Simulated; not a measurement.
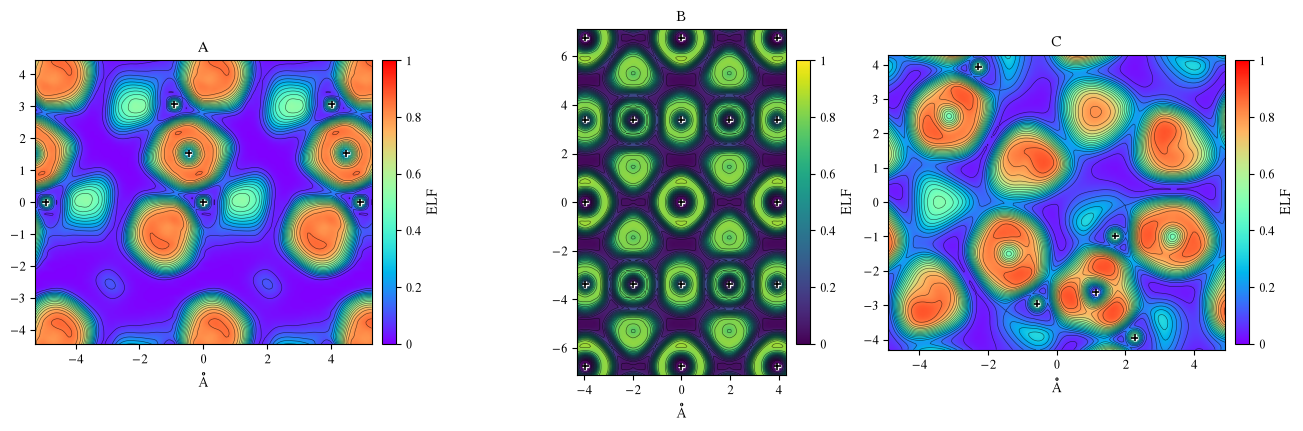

The electron localisation function of 3 systems, each on a plane through atoms (crosses mark nuclei in the plane).

The calculation used an electronic-structure code, DFT, r2SCAN, plane waves, PAW.

System 1: La3TaO7, the (110) plane of the conventional cell. Space group Cmmm; a cell that goes back to a database of computed crystals (as listed there, or changed since), not necessarily the ambient phase; started from the database structure prototype, which need not be the ambient phase.

```cif
data_structure
_symmetry_space_group_name_H-M 'P 1'
_symmetry_Int_Tables_number 1
_cell_length_a 7.6894
_cell_length_b 11.1199
_cell_length_c 3.9564
_cell_angle_alpha 90.000
_cell_angle_beta 90.000
_cell_angle_gamma 90.000
_cell_volume 338.29
loop_
_atom_site_label
_atom_site_type_symbol
_atom_site_fract_x
_atom_site_fract_y
_atom_site_fract_z
_atom_site_occupancy
La1 La 0.00000 0.00000 0.00000 1
La2 La 0.50000 0.50000 0.00000 1
La3 La 0.25000 0.75000 0.50000 1
La4 La 0.75000 0.25000 0.50000 1
La5 La 0.25000 0.25000 0.50000 1
La6 La 0.75000 0.75000 0.50000 1
Ta1 Ta 0.00000 0.50000 0.00000 1
Ta2 Ta 0.50000 0.00000 0.00000 1
O1 O 0.00000 0.50000 0.50000 1
O2 O 0.50000 0.00000 0.50000 1
O3 O 0.30948 0.87696 0.00000 1
O4 O 0.80948 0.37696 0.00000 1
O5 O 0.19052 0.37696 0.00000 1
O6 O 0.69052 0.87696 0.00000 1
O7 O 0.19052 0.62304 0.00000 1
O8 O 0.69052 0.12304 0.00000 1
O9 O 0.30948 0.12304 0.00000 1
O10 O 0.80948 0.62304 0.00000 1
O11 O 0.00000 0.86986 0.50000 1
O12 O 0.50000 0.36986 0.50000 1
O13 O 0.00000 0.13014 0.50000 1
O14 O 0.50000 0.63014 0.50000 1
```

System 2: Si3N4, the (111) plane of the conventional cell. Space group I-43d; a cell that goes back to a database of computed crystals (as listed there, or changed since), not necessarily the ambient phase; started from the database structure prototype, which need not be the ambient phase.

```
CELL_PARAMETERS angstrom
6.44275 0.00000 0.00000
0.00000 6.44275 0.00000
0.00000 0.00000 6.44275
ATOMIC_POSITIONS crystal
Si 0.25000 0.37500 0.00000
Si 0.75000 0.87500 0.50000
Si 0.00000 0.25000 0.37500
Si 0.50000 0.75000 0.87500
Si 0.00000 0.75000 0.12500
Si 0.50000 0.25000 0.62500
Si 0.37500 0.00000 0.25000
Si 0.87500 0.50000 0.75000
Si 0.12500 0.00000 0.75000
Si 0.62500 0.50000 0.25000
Si 0.75000 0.12500 0.00000
Si 0.25000 0.62500 0.50000
N 0.78125 0.28125 0.21875
N 0.28125 0.78125 0.71875
N 0.46875 0.53125 0.03125
N 0.96875 0.03125 0.53125
N 0.46875 0.46875 0.46875
N 0.96875 0.96875 0.96875
N 0.03125 0.46875 0.53125
N 0.53125 0.96875 0.03125
N 0.21875 0.21875 0.21875
N 0.71875 0.71875 0.71875
N 0.28125 0.21875 0.78125
N 0.78125 0.71875 0.28125
N 0.53125 0.03125 0.46875
N 0.03125 0.53125 0.96875
N 0.21875 0.78125 0.28125
N 0.71875 0.28125 0.78125
```

System 3: SiO2, the (010) plane of the conventional cell. Space group C222₁; a cell that goes back to a database of computed crystals (as listed there, or changed since), not necessarily the ambient phase; started from the database structure prototype, which need not be the ambient phase.

> Which map belongs to which system?

Panel A is system 3, SiO2: the plane holds Si and O. Si–O (1.60 Å): the ELF peaks at about 0.85 between the atoms, as expected for a polar covalent bond. Panel B is system 1, La3TaO7: the plane holds La, Ta and O. Ta–O (1.98 Å): the ELF peaks at about 0.85 in the valence shell of O, 0.6 Å from its nucleus, and drops to about 0.20 between the two atoms: no localised pair shows between them. Panel C is system 2, Si3N4: the plane holds Si and N. Si–N (1.74 Å): the ELF peaks at about 0.90 between the atoms (a shared but strongly polarised pair).

Wall-clock times: r2SCAN single point (2 runs, 11 to 12 atoms), 3.3 to 7.8 s each; r2SCAN relaxation (14 atoms), 11 s. They ran on one NVIDIA H100 GPU, with 2 threads of AMD EPYC 7R13 (Zen 3). This isn't a like-for-like benchmark. The hosts were shared, so the times are rough. The program was a development build.
